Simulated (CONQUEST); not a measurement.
# AlN: 7 runs along one coordinate

System: AlN (F-43m, 4 atoms in the cell).
Method: Kohn-Sham DFT of a periodic cell, PBEsol, PseudoDojo NC PBEsol, no spin polarisation (CONQUEST 1.3).

The 7 runs differ only in the geometry, by an even scaling of the cell at fixed fractional positions. The structure derives from a Materials Project entry.

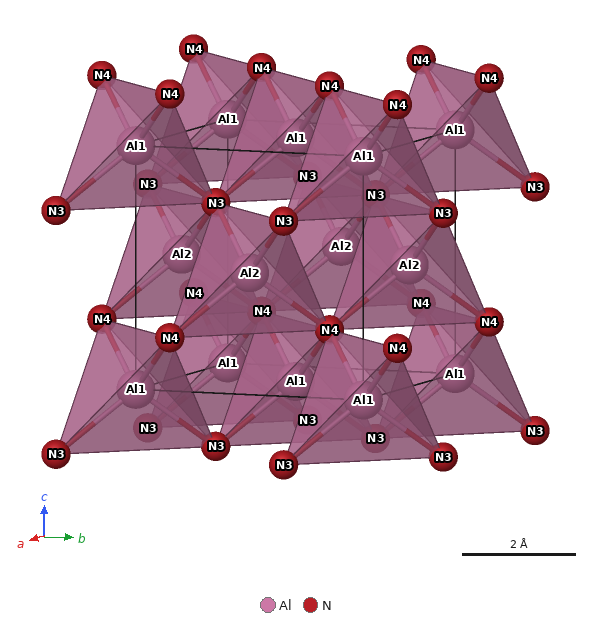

Figure 1. The structure of run 4 (polyhedral view of the cell 2 times as large as that of the calculation, set on its symmetry axes, seen slightly off an axis; polyhedra are completed across the faces of the cell; atoms are numbered from 1 in the order of the input).

### Input of run 4
```
IO.Title AlN
IO.Coordinates coords.dat
IO.FractionalAtomicCoords T
IO.Iprint 2
IO.Iprint_init 1
General.NumberOfSpecies 2
General.PseudopotentialType hamann
AtomMove.TypeOfRun static
AtomMove.FullStress T
Grid.PointsAlongX 36
Grid.PointsAlongY 36
Grid.PointsAlongZ 48
DM.SolutionMethod diagon
Diag.MPMesh T
Diag.GammaCentred T
Diag.MPMeshX 9
Diag.MPMeshY 9
Diag.MPMeshZ 6
Diag.kT 0.00183747
minE.SCTolerance 1e-6
SC.MaxIters 100
IO.AtomChargeOutput T
%block ChemicalSpeciesLabel
1 26.980 Al
2 14.010 N
%endblock
```

Command:
```bash
Conquest
```

Lattice vectors (Å) and fractional positions of run 4:
```
   3.088633    0.000000    0.000000
   0.000000    3.088633    0.000000
   0.000000    0.000000    4.367987
Al  0.000000  0.000000  0.000000
Al  0.500000  0.500000  0.500000
N   0.000000  0.500000  0.750000
N   0.500000  0.000000  0.250000
```

Run 5 has the same physical settings and fractional positions; its lattice vectors (Å) are:
```
   3.109088    0.000000    0.000000
   0.000000    3.109088    0.000000
   0.000000    0.000000    4.396915
```

### Results, with one run withheld

| run | volume per atom (Å³) | free energy per atom, from the lowest run given (meV) | pressure (GPa) | gap on the mesh (eV) |
| --- | --- | --- | --- | --- |
| 1 | 9.792 | 42.89 | 18.89 | 3.16 |
| 2 | 10.001 | 21.75 | 13.73 | 3.15 |
| 3 | 10.209 | 7.64 | 7.93 | 3.14 |
| 4 | 10.417 | 0.16 | 3.65 | 3.14 |
| 5 | 10.626 | ? | ? | ? |
| 6 | 10.834 | 0.00 | −3.47 | 3.12 |
| 7 | 11.042 | 6.70 | −6.78 | 3.11 |

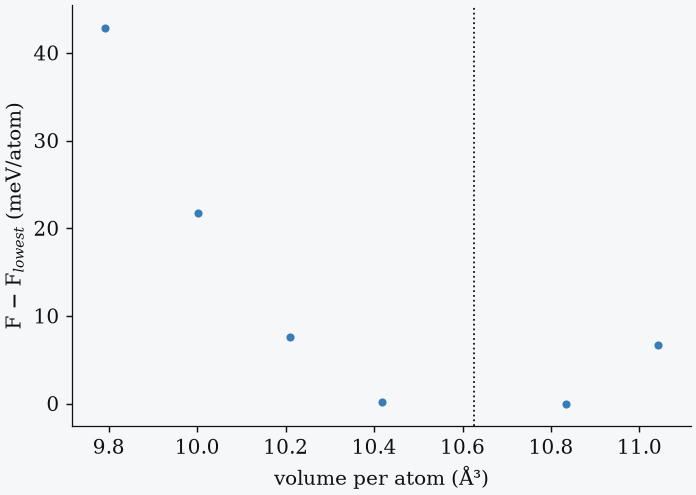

Figure 2. Free energy per atom of the runs given; the dotted line marks run 5.

What should run 5 give?

A cubic polynomial in V^(−2/3) (the Birch–Murnaghan form), fitted to the 6 runs given, misses them by at most 0.15 meV per atom. With x = V^(−2/3) − 0.21033 Å⁻², it reads F = 1.3533 + 2223.9 x + 3.4005e+05 x² + 1.4578e+06 x³ (meV per atom). At run 5 it gives −2.33 meV per atom, and the run itself gives −2.30. The slope of the fit gives a pressure −dF/dV of −0.12 GPa there, and the run prints 0.00 GPa. The two needn't agree exactly: the fit is approximate, and the printed stress carries an error of its own. The fit has its minimum at 10.619 Å³ per atom, where V d²F/dV² gives 187 GPa: the bulk modulus at this level, since symmetry fixes the shape and the positions. The gap on the mesh goes, without turning, from 3.16 eV in run 1 to 3.11 eV in run 7; run 5 has 3.13 eV. These are gaps of this functional on this mesh, which can miss the band edges; they aren't the measured gap.

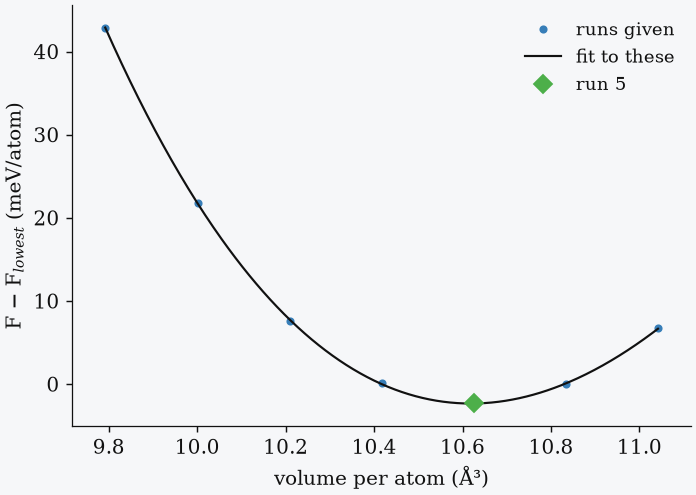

Figure 3. The fit and the withheld run.

### Some lines of the output (run 5)
```
[...]
      Using Fermi-Dirac smearing
          DFT Total Energy                 :       -25.271689697321062 Ha
          DFT Total Energy                 :       -25.469603800018596 Ha
          DFT Total Energy                 :       -25.498867841773766 Ha
          DFT Total Energy                 :       -25.498995529712477 Ha
          DFT Total Energy                 :       -25.498995586784766 Ha
          DFT Total Energy                 :       -25.498995586692569 Ha
          DFT Total Energy                 :       -25.498995587914919 Ha
      |* DFT total energy        =       -25.498995587914919 Ha
    force: Average pressure:     -0.00067652 GPa
```

Notes: With a small basis of atomic orbitals these values can differ much from converged plane-wave results.

Time and hardware: 7 timed runs behind this (PBEsol equation of state) needed 65 to 73 s of wall time each (median 67 s), on one thread of AMD EPYC 9R45 (Zen 5). The hosts were shared with other jobs, which can slow a run.
